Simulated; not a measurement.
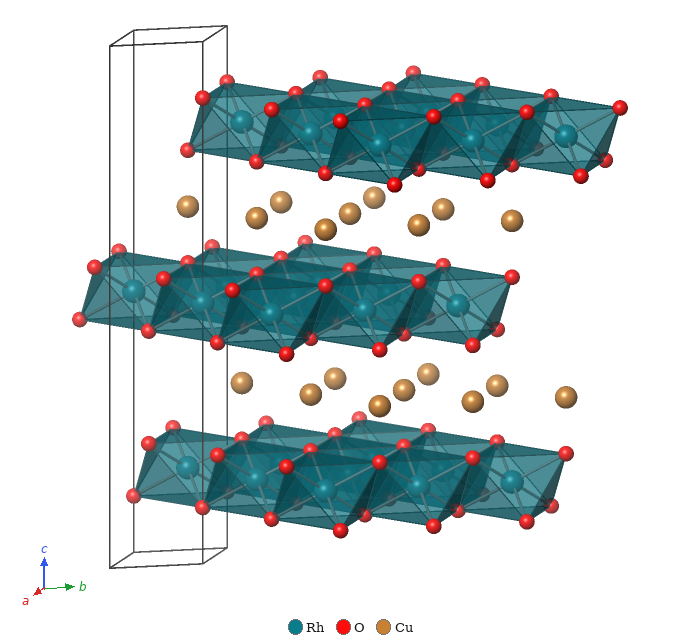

Polyhedra are drawn about Rh (bonds: O–Rh below 2.3 Å); other atoms are plain spheres.

CuRhO2 (space group R-3m, No. 166). Coordinates: the end point of a relaxation with DFT, PBE, plane waves, PAW.

What figure surrounds each Rh atom, and what does it share with the other drawn polyhedra?

Rh: RhO6 octahedron, sharing edges with six neighbours.

How do these polyhedra hang together as a whole?

They form layers of edge-sharing octahedra parallel to (001). Their corner atoms also have Cu as close neighbours (those links are not drawn).

How far apart are the centres of linked polyhedra?

Centre to centre across a shared edge: 3.12 Å.

Timing: the PBE relaxation behind this (4 atoms in its input) took 14 s of wall time on 2 threads of AMD EPYC 7R13 (Zen 3), with a peak memory of 0.56 GiB. The host was shared, so the time is rough. The program was a development build.
